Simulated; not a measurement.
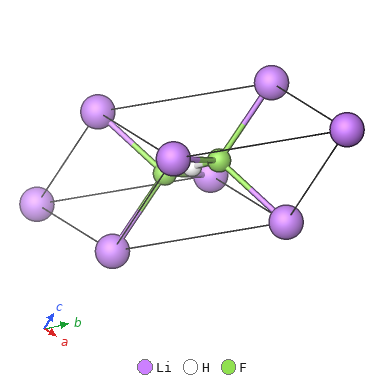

System: LiHF₂, space group R-3m (No. 166). The picture shows the cell.

Structure:
```yaml
crystal:
  lattice:
    - [1.44279, 0.83299, 4.32961]
    - [-1.44279, 0.83299, 4.32961]
    - [0.00000, -1.66599, 4.32961]
  atoms:
    - { symbol: Li, position: [0.00000, 0.00000, 0.00000] }
    - { symbol: H, position: [0.50000, 0.50000, 0.50000] }
    - { symbol: F, position: [0.41251, 0.41251, 0.41251] }
    - { symbol: F, position: [0.58749, 0.58749, 0.58749] }
```

Computed with an electronic-structure code: biaxial strain in the xy plane and strain along z of a crystal, fractional coordinates fixed, by plane-wave density functional theory with PAW datasets, free energies less that of the undisturbed cell, pressure positive in compression. Level: LDA, no spin polarisation.

- wave cutoff: 420 eV
- k mesh: 9×9×9
- occupations: Gaussian
- smearing width: 0.05 eV
- k shift: (0, 0, 0) (mesh steps)
- start: relaxed

Predict the map of the energy change and pressure over strain zz and strain xx = yy. The grid: strain zz −0.03, −0.015, 0, 0.015, 0.03 ; strain xx = yy −0.03, −0.015, 0, 0.015, 0.03.

At the origin the energy is lower than all eight neighbouring grid points, so a minimum lies at or close to the given structure. The energy change is least, 0.00 meV/atom, at strain zz of 0 and strain xx = yy of 0, and largest, 18.37 meV/atom, at strain zz of −0.03 and strain xx = yy of −0.03. Near the origin the softest direction lies along strain xx = yy, turned by about 11° so that strain zz takes the opposite sign; the curvature across the valley is 2.0 times that along it. The pressure is least, −6.35 GPa, at strain zz of 0.03 and strain xx = yy of 0.03, and largest, 9.37 GPa, at strain zz of −0.03 and strain xx = yy of −0.03.

Energy change (meV/atom); rows strain xx = yy, columns strain zz:
```
        -0.03  -0.015     0  0.015   0.03
 -0.03  18.37    9.12  5.51   6.93  12.84
-0.015  12.97    4.36  1.29   3.22   9.59
     0  10.58    2.54  0.00   2.39   9.17
 0.015  10.94    3.43  1.32   4.12  11.31
  0.03  13.57    6.51  4.87   8.04  15.53
```

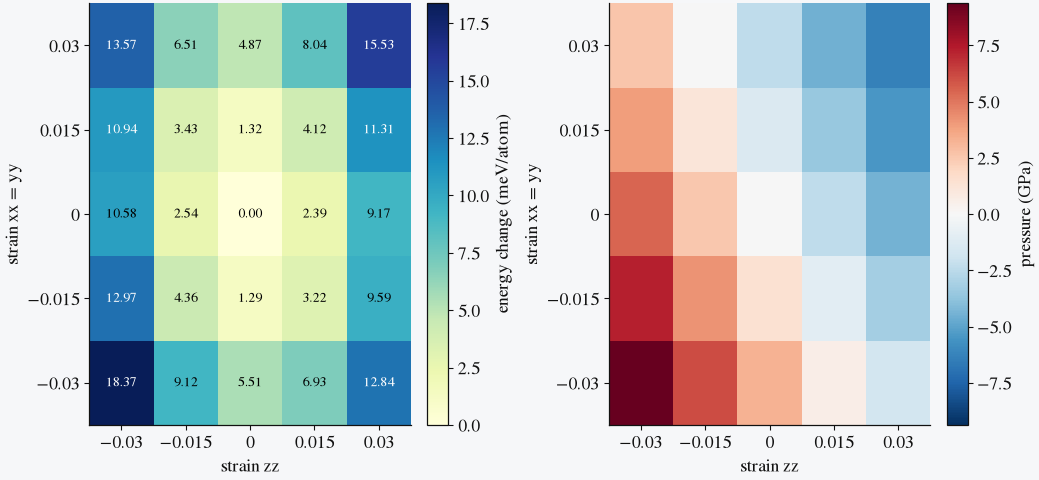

Note: odd k mesh can miss points on the zone edge.

Timing: 25 of the runs behind this (LDA single point; inputs of 4 atoms) took 1.9 to 2.1 s of wall time each (median 2 s), on one thread (processor not recorded). The program was a development build.
